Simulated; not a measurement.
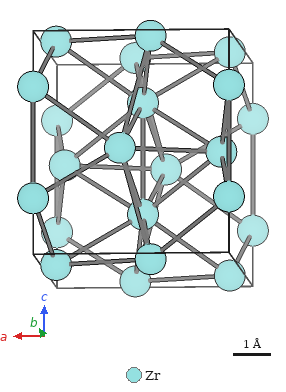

A crystal of Zr (set up in Ibam), before the relaxation. Style: ball-and-stick. Shown: the conventional cell (2 times the calculation's cell), from a free direction. Lengths and directions refer to the drawn axes.

These are results of DFT PBE+D3(BJ), scalar-relativistic, plane waves, PAW, not measurements.

The input:
```yaml
crystal:
  lattice:
    - [-2.7155207899, 4.16805617, 3.106983508]
    - [2.7155207899, -4.16805617, 3.106983508]
    - [2.7155207899, 4.16805617, -3.106983508]
  atoms:
    - { symbol: Zr, position: [0.25, 0.25, 0.0] }
    - { symbol: Zr, position: [0.75, 0.75, 0.0] }
    - { symbol: Zr, position: [0.32271864, 0.07833191, 0.40105055] }
    - { symbol: Zr, position: [0.82271864, 0.42166809, 0.24438673] }
    - { symbol: Zr, position: [0.67728136, 0.92166809, 0.59894945] }
    - { symbol: Zr, position: [0.17728136, 0.57833191, 0.75561327] }
basis:
  ecutwfc: 420
kpoints:
  mp_grid: { grid: [10, 10, 10] }
hamiltonian:
  xc: pbe
  dispersion: d3bj
scf:
  occupations: { method: gaussian, width: 0.1 }
output:
  forces: true
  stress: true
  eigenvalues: true
relax:
  adjacent_minimum: "off"
  f_tol: 0.005
  max_steps: 80
  cell: { stress_tol: 0.05 }
```

Q: Where does the relaxation end?

A: After 9 accepted moves (11 points after the start) the energy has fallen by 36.1 meV per atom. The largest force component goes from 0.027 to 0.00038 eV/Å. Pressure: −3.79 GPa at the start and 0.00 GPa at the end. The line search rejected the trial step at point 1 of the run, counted from 0. The SCF was repeated once at an unchanged geometry on a basis and grid sized afresh for the cell, which shifted the energy by 0.1 meV per atom at most. The largest moves relative to the cell, 0.40 Å, are those of Zr3, Zr4, Zr5 and Zr6. Zr4 goes roughly along +a. The volume changes by −5.4 %, with a 5.431 → 4.973 Å (−8.4 %), b 8.336 → 8.614 Å (+3.3 %), c 6.214 → 6.215 Å (0.0 %). Some distances before and after: Zr1–Zr3 3.803 → 3.264 Å, Zr3–Zr5 3.076 → 2.871 Å, Zr1–Zr3 (another image) 3.136 → 3.265 Å, Zr3–Zr4 3.221 → 3.108 Å. The space group (tolerance 0.01 Å) goes from Ibam (No. 72) to P6/mmm (No. 191). The run took roughly 14 core-minutes on a shared host.

The end point in the same view:

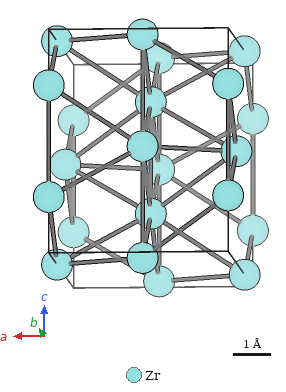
